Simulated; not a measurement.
**What a change does: single-point calculation on Ta$_{2}$Si**

System: Ta$_{2}$Si (I4/m, 6 atoms in the cell).
Method of run A: DFT PBEsol, scalar-relativistic, plane waves, PAW, no spin polarisation.

The structure derives from a Materials Project entry. Text and figures count atoms from 1; the logs count them from 0 in places.

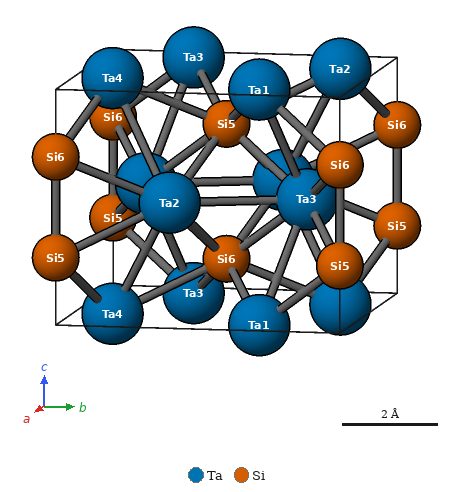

**Figure 1.** The structure (ball-and-stick view of the cell 2 times as large as that of the calculation, set on its symmetry axes, seen slightly off an axis; atoms are numbered from 1 in the order of the input). An atom can appear more than once, as a periodic image.

## Input file, run A
```yaml
crystal:
  lattice:
    - [-3.0683767195, 3.0683767195, 2.5198993614]
    - [3.0683767195, -3.0683767195, 2.5198993614]
    - [3.0683767195, 3.0683767195, -2.5198993614]
  atoms:
    - { symbol: Ta, position: [0.6889917956, 0.8628594079, 0.5518512035] }
    - { symbol: Ta, position: [0.8628594079, 0.3110082044, 0.1738676123] }
    - { symbol: Ta, position: [0.3110082044, 0.1371405921, 0.4481487965] }
    - { symbol: Ta, position: [0.1371405921, 0.6889917956, 0.8261323878] }
    - { symbol: Si, position: [0.2862028433, 0.2862028433, 0.0] }
    - { symbol: Si, position: [0.7137971567, 0.7137971567, 0.0] }
basis:
  ecutwfc: 420
kpoints:
  mp_grid: { grid: [12, 12, 12] }
hamiltonian:
  xc: pbesol
scf:
  occupations: { method: gaussian, width: 0.15 }
output:
  forces: true
  stress: true
  eigenvalues: true
```

Command:
```bash
dft run input.yaml --threads 2 --pin off --max-ram 5120MiB --backend cpu --events-out ev --progress --plain --runs-dir out
```

Hardware: 2 threads of AMD EPYC (Zen 5), 32 GiB of memory available, shared host.

## Output, shortened to warnings, some set-up lines, iterations and results (run A)
```
Basis set: ecut = 420 eV, 1881 PW (Γ), exchange–correlation on 72×72×72 points (8 copies of the dense FFT grid, shifted against one another)
Symmetry: 8 space group operations
k-points: 242 of 1728
Initial density: superposition of atomic densities (neutral atoms: chi_scale 0, normalization atom), corrected by the library's trained network
[...]
SCF iter   1: F=—  HF=-40471.501374 eV  |F-HF|=—  |Δ(HF+E_count)|=         —  Δρ=5.51e-3  dr2=3.51e-2  ethr=1.77e-3  ⟨swp⟩=5.4  Hψ=36704  notcnv=0
SCF iter   2: F=—  HF=-40471.494857 eV  |F-HF|=—  |Δ(HF+E_count)|=   6.52e-3  Δρ=3.18e-3  dr2=1.13e-2  ethr=5.85e-5  ⟨swp⟩=1.3  Hψ=10715  notcnv=0
SCF iter   3: F=—  HF=-40471.491733 eV  |F-HF|=—  |Δ(HF+E_count)|=   3.12e-3  Δρ=3.37e-4  dr2=2.03e-4  ethr=1.88e-5  ⟨swp⟩=2.0  Hψ=11758  notcnv=0
SCF iter   4: F=—  HF=-40471.491698 eV  |F-HF|=—  |Δ(HF+E_count)|=   3.52e-5  Δρ=1.40e-4  dr2=2.98e-5  ethr=3.38e-7  ⟨swp⟩=2.1  Hψ=11438  notcnv=0
SCF iter   5: F=—  HF=-40471.491692 eV  |F-HF|=—  |Δ(HF+E_count)|=   6.03e-6  Δρ=1.57e-5  dr2=2.35e-7  ethr=4.97e-8  ⟨swp⟩=2.0  Hψ=11460  notcnv=0
SCF iter   6: F=-40471.491692 eV  HF=-40471.491692 eV  |F-HF|=3.38e-9  |Δ(HF+E_count)|=   3.22e-8  Δρ=3.38e-6  dr2=9.00e-9  ethr=1.67e-10  ⟨swp⟩=9.8  Hψ=38767  notcnv=0
SCF 1 converged in 6 iterations: F = -40471.491692 eV  dr2 = 9.00e-9
SCF converged after 6 iterations
Free energy (F): -40471.491692 eV
Harris-Foulkes:  -40471.491692 eV  (|F-HF|=3.38e-9)
Internal energy: -40471.465963 eV  (E = F + TS)
E sigma→0 (E₀):  -40471.478827 eV
Entropy (-TS):   -0.025728 eV (-4.288 meV/atom)
Fermi energy:    17.630278 eV
--- Per-component energies (eV) ---
  E_band       = -409.159882
  E_kinetic    = 1558.616494
  E_local      = -2492.439004  (includes V_loc(G=0)·N_el)
  E_nonlocal   = 122.018438
  E_hartree    = 893.999857
  E_xc         = -984.534624
  E_vxc        = -918.182410  (∫ρ·V_xc dr)
  E_paw        = -34089.154910  (= ΣΔE_a)
  E_vpaw       = -467.176196  (= ΣTr[D̂ρ^β])
  E_aug_tail   = 0.000577  (compensation charges beyond the density's cutoff)
  E_ewald      = -5480.890498
  E_core_change = 0.917707  (= ΣΔE_core)
  E_smearing   = -0.025728  (= −TS)
  E_closure    = 0.000000  (closes the sum)
  Σ components = -40471.491692   (vs F -40471.491692, Δ=0.00e0)
--- Forces (eV/Å), atoms counted from 1 ---
  atom   1  Ta    -1.21504845    -2.28271339     0.00000000
  atom   2  Ta     2.28271339    -1.21504845     0.00000000
  atom   3  Ta     1.21504845     2.28271339    -0.00000000
  atom   4  Ta    -2.28271339     1.21504845    -0.00000000
  atom   5  Si     0.00000000     0.00000000    -1.41779094
  atom   6  Si     0.00000000     0.00000000     1.41779094
  max |Σ_I F_I| component: 5.27e-16 eV/Å
--- Stress (GPa, compression-positive) ---
        1.106236       0.000000       0.000000
       -0.000000       1.106236       0.000000
        0.000000       0.000000      14.793859
  P = ⅓ Tr σ = 5.6688 GPa (56.688 kbar)
```

For run B the input was changed thus:
```diff
+  max_iter: 80
+magnetization:
+  spin_polarized: true
+  initial_magnetization: 40
```

How does run B compare with run A?

The energy is the same within 0.01 meV per atom. With spin allowed, the absolute moment of the cell comes to 0.00 μB. The SCF takes 11 iterations against 6. On the same kind of shared host run B took about 3.9 times as long. The two runs start from different initial densities, which also moves the count.

## Output, shortened to warnings, some set-up lines, iterations and results (run B)
```
Warning: where an SCF of this run starts from atoms to list the orders of its open shells, Ta (sites 0, 1, 2, 3, from 0) starts with 3.00 μB on its 5d shell, in the place of the 6.67 μB that the deck gives it: its open shells can hold no more by Hund's first rule. To start from spheres of the given moment, type scf.initial_density.shell_occupations: []
Warning: where an SCF of this run starts from atoms to list the orders of its open shells, Si (sites 4, 5, from 0) starts with 2.00 μB on its 3p shell, in the place of the 6.67 μB that the deck gives it: its open shells can hold no more by Hund's first rule. To start from spheres of the given moment, type scf.initial_density.shell_occupations: []
WARN: the starting moments were not kept: the SCF closed with an absolute magnetisation of 1.0e-6 μB, where they sum to 40 μB in size (6 sites). That is at most 0.1 of that sum. Measured as dr2_m measures the in/out step, that magnetisation stands 4.9e-14 eV from none, at or under the dr2_threshold of 1.0e-7 eV: it is no larger than a step whose dr2_m would equal this threshold. The system may …
Basis set: ecut = 420 eV, 1881 PW (Γ), exchange–correlation on 72×72×72 points (8 copies of the dense FFT grid, shifted against one another)
Symmetry: 8 space group operations
k-points: 242 of 1728
Initial density: superposition of atomic densities (chi_scale 0.1, normalization cell)
[...]
SCF iter   1: F=—  HF=-40125.511823 eV  |F-HF|=—  |Δ(HF+E_count)|=         —  Δρ=1.91e-1 (↑1.42e-1 ↓1.91e-1)  dr2=7.97e0  dr2_m=2.27e1  M=40.000 μB ∫|m|=40.000 μB  β_m=0.30  …
SCF iter   2: F=—  HF=-40463.771776 eV  |F-HF|=—  |Δ(HF+E_count)|=         —  Δρ=1.29e-1 (↑1.29e-1 ↓1.28e-1)  dr2=1.05e0  dr2_m=1.40e1  M=3.094 μB ∫|m|=3.097 μB  β_m=0.30  …
SCF iter   3: F=—  HF=-40466.812114 eV  |F-HF|=—  |Δ(HF+E_count)|=    3.04e0  Δρ=9.62e-2 (↑9.62e-2 ↓9.41e-2)  dr2=6.56e-1  dr2_m=7.66e0  M=2.135 μB ∫|m|=2.139 μB  β_m=0.65  …
SCF iter   4: F=—  HF=-40471.522070 eV  |F-HF|=—  |Δ(HF+E_count)|=    4.71e0  Δρ=6.79e-3 (↑5.34e-3 ↓6.79e-3)  dr2=1.74e-1  dr2_m=1.34e-2  M=0.031 μB ∫|m|=0.080 μB  β_m=0.82  …
SCF iter   5: F=—  HF=-40471.496947 eV  |F-HF|=—  |Δ(HF+E_count)|=   2.51e-2  Δρ=2.67e-3 (↑2.67e-3 ↓2.21e-3)  dr2=2.48e-2  dr2_m=2.32e-3  M=0.039 μB ∫|m|=0.041 μB  β_m=0.91  …
SCF iter   6: F=—  HF=-40471.489023 eV  |F-HF|=—  |Δ(HF+E_count)|=   7.92e-3  Δρ=5.27e-4 (↑5.27e-4 ↓5.06e-4)  dr2=1.59e-3  dr2_m=3.64e-5  M=-0.005 μB ∫|m|=0.006 μB  β_m=0.96  …
SCF iter   7: F=—  HF=-40471.491636 eV  |F-HF|=—  |Δ(HF+E_count)|=   2.61e-3  Δρ=1.89e-4 (↑1.80e-4 ↓1.89e-4)  dr2=2.99e-4  dr2_m=3.68e-7  M=-0.000 μB ∫|m|=0.001 μB  β_m=0.98  …
SCF iter   8: F=—  HF=-40471.491692 eV  |F-HF|=—  |Δ(HF+E_count)|=   5.60e-5  Δρ=2.49e-5 (↑1.64e-5 ↓2.49e-5)  dr2=2.87e-6  dr2_m=8.60e-8  M=0.000 μB ∫|m|=0.000 μB  β_m=0.99  …
SCF iter   9: F=—  HF=-40471.491692 eV  |F-HF|=—  |Δ(HF+E_count)|=   3.88e-7  Δρ=4.25e-6 (↑4.25e-6 ↓3.32e-6)  dr2=7.42e-8  dr2_m=2.28e-9  M=-0.000 μB ∫|m|=0.000 μB  β_m=0.99  …
SCF iter  10: F=—  HF=-40471.491692 eV  |F-HF|=—  |Δ(HF+E_count)|=   6.40e-9  Δρ=6.09e-7 (↑5.46e-7 ↓6.09e-7)  dr2=1.61e-9  dr2_m=7.88e-11  M=0.000 μB ∫|m|=0.000 μB  β_m=1.00  …
SCF iter  11: F=-40471.491692 eV  HF=-40471.491692 eV  |F-HF|=7.28e-11  |Δ(HF+E_count)|=  5.02e-10  Δρ=1.14e-7 (↑1.06e-7 ↓1.14e-7)  dr2=6.38e-11  dr2_m=4.39e-13  M=-0.000 μB …
SCF 1 converged in 11 iterations: F = -40471.491692 eV  dr2 = 6.38e-11
WARN: the starting moments were not kept: the SCF closed with an absolute magnetisation of 1.0e-6 μB, where they sum to 40 μB in size (6 sites). That is at most 0.1 of that sum. Measured as dr2_m measures the in/out step, that magnetisation stands 4.9e-14 eV from none, at or under the dr2_threshold …
SCF converged after 11 iterations
Magnetization: -0.0000 μB (30.0000 up, 30.0000 down)
Absolute magnetization: 0.0000 μB (∫|ρ↑−ρ↓|, with the PAW one-centre terms)
Spin contamination: 0.0000 ħ² per cell (⟨S²⟩ above its minimum at these occupations)
Per-site moments (μB) at R_I (Å): [(-6.053344733108904e-8, 1.0461164891236114), (-6.05334472671241e-8, 1.0461164891236114), (-6.053344712135786e-8, 1.0461164891236112), (-6.05334472237299e-8, 1.0461164891236114), (4.9860363683372204e-8, 0.8889330757518182), (4.986036371700028e-8, …
Free energy (F): -40471.491692 eV
Harris-Foulkes:  -40471.491692 eV  (|F-HF|=7.28e-11)
Internal energy: -40471.465963 eV  (E = F + TS)
E sigma→0 (E₀):  -40471.478827 eV
Entropy (-TS):   -0.025728 eV (-4.288 meV/atom)
Fermi energy:    17.630266 eV
--- Per-component energies (eV) ---
  E_band       = -409.161149
  E_kinetic    = 1558.617259
  E_local      = -2492.440727  (includes V_loc(G=0)·N_el)
  E_nonlocal   = 122.018556
[...]
```

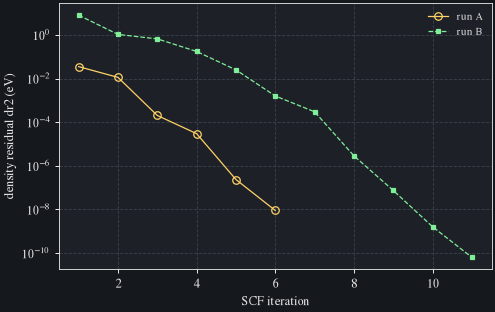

**Figure 2.** Convergence of the two runs: density residual dr2 against the SCF iteration. Run A takes 6 iterations in all, and run B takes 11.

## The two runs side by side

| quantity | run A | run B |
| --- | --- | --- |
| outcome | converged | converged |
| free energy per atom (eV) | −6745.2486 | −6745.2486 |
| energy per atom, smearing taken to zero (eV) | −6745.2465 | −6745.2465 |
| gap on the mesh (eV) | 0.00 | 0.00 |
| pressure (GPa) | 5.67 | 5.67 |
| largest force (eV/Å) | 2.586 | 2.586 |
| SCF iterations | 6 | 11 |
| irreducible k-points | 242 | 242 |
| plane waves at Γ | 1881 | 1881 |
| net moment of the cell (μB) | – | 0.00 |
| absolute moment of the cell (μB) | – | 0.00 |
| wall time (shared host) | 6.6 s | 26 s |

For run A: Spin–orbit coupling is left out, which matters for Ta. For run B: The input was spoiled on purpose: a spin that needn't suit the system (`magnetization`). It hardly changed the energy here: the run converged to that of the sound run within 1 meV per atom. Warnings: starting moments were lost or changed.
